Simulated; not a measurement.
**SnO: density, localisation and related maps**

The calculation's input:

```
crystal:
  lattice:
    - [3.8068917455, 0.0, 0.0]
    - [0.0, 4.9347796806, 0.0]
    - [0.0, 0.0, 3.8086140511]
  atoms:
    - { symbol: Sn, position: [0.0, 0.232499553, 0.3751027281] }
    - { symbol: Sn, position: [0.5, 0.767500447, -0.1248972719] }
    - { symbol: O, position: [0.0, 1.00009292, 0.8748982719] }
    - { symbol: O, position: [0.5, -9.292e-05, 0.3748982719] }
basis:
  ecutwfc: 500
kpoints:
  mp_grid: { grid: [8, 6, 8] }
hamiltonian:
  xc: r2scan
scf:
  occupations: { method: gaussian, width: 0.02 }
output:
  forces: true
  stress: true
  eigenvalues: true
  write_density: true
  write_potential: true
  elf: true
  volumetric_format: npy
relax:
  adjacent_minimum: "off"
  f_tol: 0.02
  max_steps: 70
  cell: { stress_tol: 0.1 }
```

Run with:

```sh
dft run input.yaml --threads 2 --pin off --max-ram 5120MiB --backend cpu --events-out ev --progress --plain --runs-dir out
```

Below, planes, directions and counts refer to the conventional cell (a = 3.81 Å, b = 3.81 Å, c = 4.93 Å, α = 90.00°, β = 90.00°, γ = 90.00°).

The fields are those of the relaxed geometry.

Space group P4/nmm; a structure from a database of computed crystals, not necessarily the ambient phase.

Level of theory: DFT r2SCAN, scalar-relativistic, plane waves, PAW.

The density is the valence pseudo-density of a PAW calculation; it isn't the true density close to the nuclei.

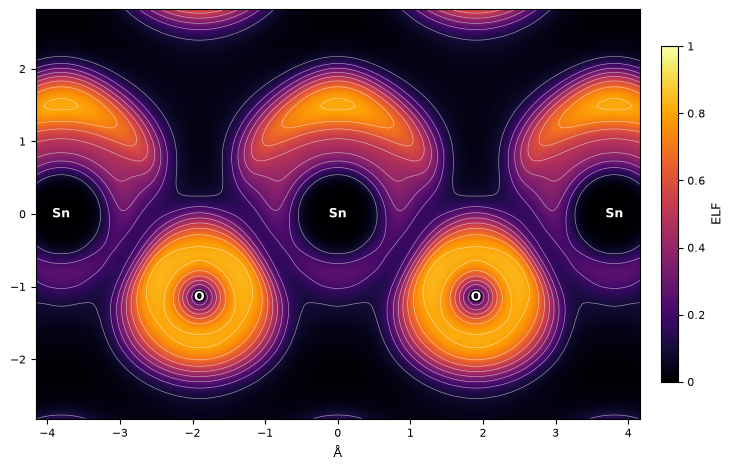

Figure 1. ELF on the (100) plane of the conventional cell.

### What do the fields say about this system?

The plane passes through Sn and O nuclei. Sn–O (2.22 Å): the ELF peaks at about 0.85 in the valence shell of O, 0.6 Å from its nucleus, and is about 0.20 at the midpoint; no shared electron pair shows on this line.

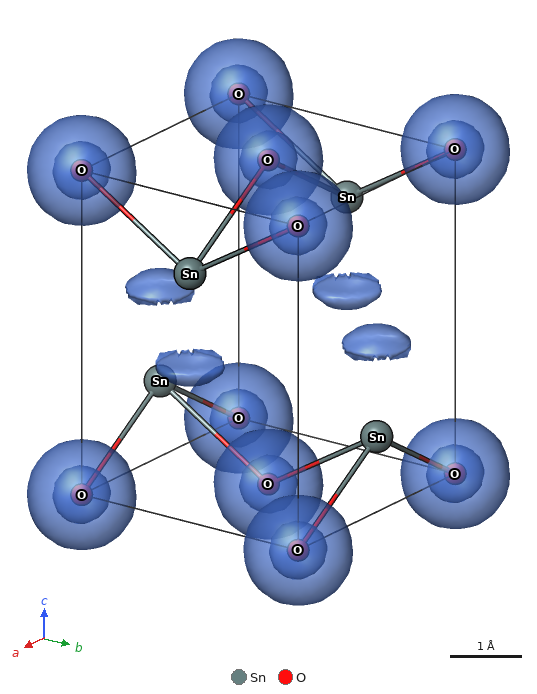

Figure 2. Isosurface of the ELF at 0.75 (blue), seen at an oblique angle. Only the valence region is drawn (cores and ρ < 0.01 e/Å³ removed). Sticks mark near contacts.

### Where are the electrons localised?

At this value the surface marks out two lobes on Sn, pointing away from the bonds (lone pairs) and two regions wrapped around O (the valence shell of each), counted in one cell of 4 atoms. Regions shared between cells count once.

### Does the calculation give a band gap?

It is gapped, with a Kohn–Sham gap of 0.36 eV on the k-point mesh, an upper bound to the gap of this method.

Run time: the r2SCAN cell relaxation behind this (4 atoms in its input) took 32 s on 2 threads of Intel Xeon 6975P-C (Granite Rapids), with a peak memory of 0.57 GiB. The host was shared with other jobs. The program was a development build.
